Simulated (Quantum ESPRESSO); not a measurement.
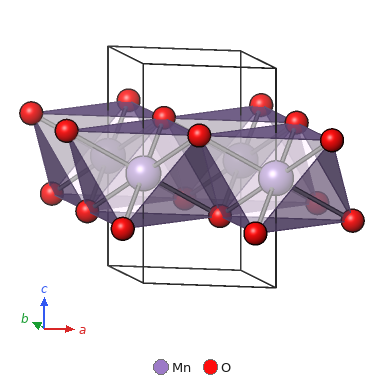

System: MnO₂, space group P-3m1 (No. 164). The picture shows the conventional cell.

Input of the run:
```
&CONTROL
  calculation = 'scf'
  prefix = 'pwscf'
  outdir = './tmp'
  pseudo_dir = './pseudo'
  tprnfor = .true.
  tstress = .true.
  disk_io = 'nowf'
/
&SYSTEM
  ibrav = 0
  nat = 3
  ntyp = 2
  ecutwfc = 65
  ecutrho = 780
  nbnd = 24
  occupations = 'smearing'
  smearing = 'fd'
  degauss = 0.00367493
  nspin = 2
  starting_magnetization(1) = 0.2667
  starting_magnetization(2) = 0
/
&ELECTRONS
  conv_thr = 6d-10
  electron_maxstep = 120
  mixing_beta = 0.3
/
ATOMIC_SPECIES
Mn    54.9380 mn_pbe_v1.5.uspp.F.UPF
O     15.9990 O.pbe-n-kjpaw_psl.0.1.UPF
CELL_PARAMETERS angstrom
   2.8565781804    0.0000000000    0.0000000000
  -1.4282890902    2.4738692722    0.0000000000
   0.0000000000    0.0000000000    4.6013740589
ATOMIC_POSITIONS crystal
Mn     0.0000000000    0.0000000000    0.5000000000
O      0.3333333333    0.6666666667    0.7062925700
O      0.6666666667    0.3333333333    0.2937074300
K_POINTS automatic
11 11 6 0 0 0
```

Run as:
```bash
OMP_NUM_THREADS=1 mpirun -n 2 pw.x -nk 2 -in pw.in > pw.out
```

Method: plane-wave DFT, collinear spins; energies at scaled volumes of the given cell, shape and fractions fixed, counted from the fit's minimum, third-order Birch-Murnaghan fit (Quantum ESPRESSO 7.5). Level: PBE, collinear spin.

| setting | value |
| --- | --- |
| k mesh | 11×11×6 |
| occupations | Fermi–Dirac |
| smearing width | 0.05 eV |
| potentials | SSSP 1.3 efficiency PBE |
| wave cutoff | 884.4 eV |
| density cutoff | 10610 eV |

Describe the result: the energy against volume. The volume takes the values 10.19, 10.41, 10.62, 10.84, 11.06, 11.27, 11.49 Å³/atom.

A third-order Birch–Murnaghan fit gives V0 = 11.12 Å³/atom, B0 = 185 GPa and B′ = 4.5. The energy is 53.59 meV/atom at volume 10.19 Å³/atom and 6.50 meV/atom at 11.49 Å³/atom; the lowest computed point is at volume 11.06 Å³/atom (0.25 meV/atom), and no other minimum shows.

| volume (Å³/atom) | energy (meV/atom) |
| --- | --- |
| 10.19 | 53.59 |
| 10.41 | 30.44 |
| 10.62 | 14.30 |
| 10.84 | 4.48 |
| 11.06 | 0.25 |
| 11.27 | 1.09 |
| 11.49 | 6.50 |

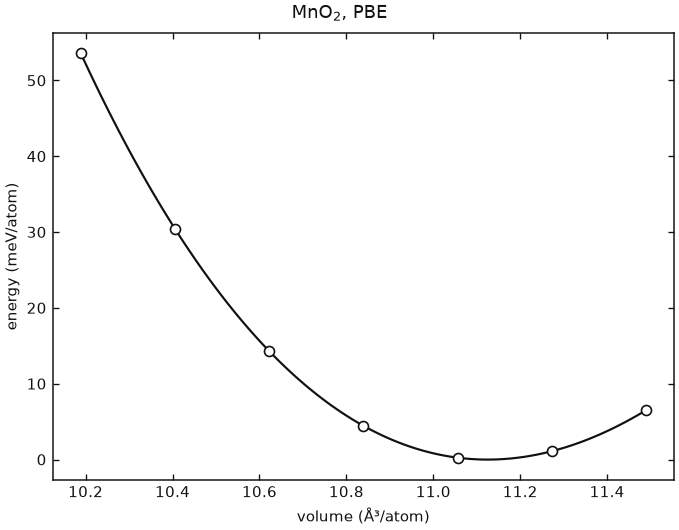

Note: the atomic fractions, and in a volume scan the shape, are frozen while scaling, which makes layered, chain and framework solids too stiff.

The PBE equation of state behind this (3 atoms in its input) took 6.8 min of wall time on 2 MPI ranks of Intel Xeon Platinum 8559C (Emerald Rapids). The host was shared with other jobs, which can slow a run.
